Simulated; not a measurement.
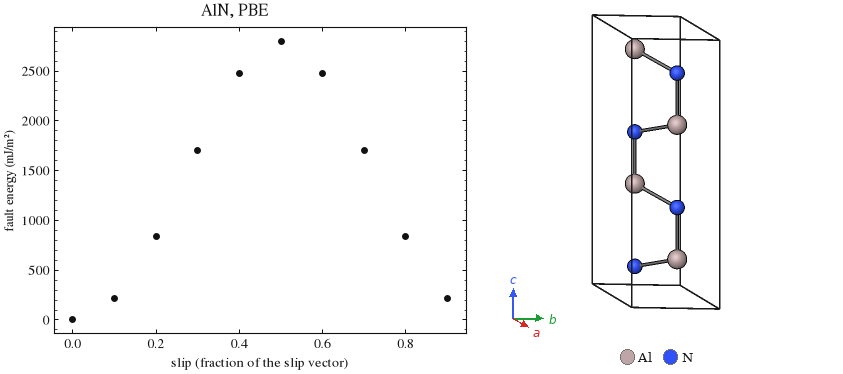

The plot gives the computed fault energy against slip for AlN, space group P6_3mc (No. 186). The cell is drawn beside the plot.

The given structure:
```
CELL_PARAMETERS angstrom
-3.11100 0.00000 0.00000
-1.55550 -2.69421 0.00000
0.00000 0.00000 9.95600
ATOMIC_POSITIONS crystal
Al 0.33333 0.33333 0.90375
Al 0.33333 0.33333 0.40375
Al 0.66667 0.66667 0.15375
Al 0.66667 0.66667 0.65375
N 0.33333 0.33333 0.09625
N 0.33333 0.33333 0.59625
N 0.66667 0.66667 0.34625
N 0.66667 0.66667 0.84625
```

Computed with an electronic-structure code: rigid slide of a crystal across a plane by tilting cell vector c, one fault a cell, unrelaxed, by plane-wave density functional theory with PAW datasets, free energies less that of the undisturbed cell; scalar-relativistic. Level: PBE, no spin polarisation.

| setting | value |
| --- | --- |
| wave cutoff | 420 eV |
| k mesh | 8×8×3 |
| occupations | Gaussian |
| smearing width | 0.05 eV |
| k shift | (0, 0, 0) (mesh steps) |
| start | as given |
| height of the cut | 0 (fraction of cell vector c) |
| slip vector | (1, 0) (multiples of cell vectors a and b) |

The points at slip 0.6, 0.7, 0.8 and 0.9 follow from computed ones by symmetry.

**How high is the barrier to slip, and is there a metastable fault?**

The highest fault energy among the points, a lower bound to the barrier to rigid slip along this vector, is 2790 mJ/m² at slip 0.5; no local minimum, hence no metastable fault, shows among the points.

**What does the calculation give for the spacing at cut?**

1.92 Å.

Keep in mind: odd k mesh can miss points on the zone edge; reference crystal is not relaxed.

Run times: 6 of the runs behind this (PBE single point; inputs of 8 atoms) needed 0.88 to 3.5 s of wall time each (median 2.7 s), on 2 threads of AMD EPYC 9R45 (Zen 5). Launch command: `dft run input.yaml --threads 2 --pin off --max-ram 5120MiB --backend cpu --events-out ev --progress --plain --runs-dir out`. The hosts were shared, and the program was a development build.
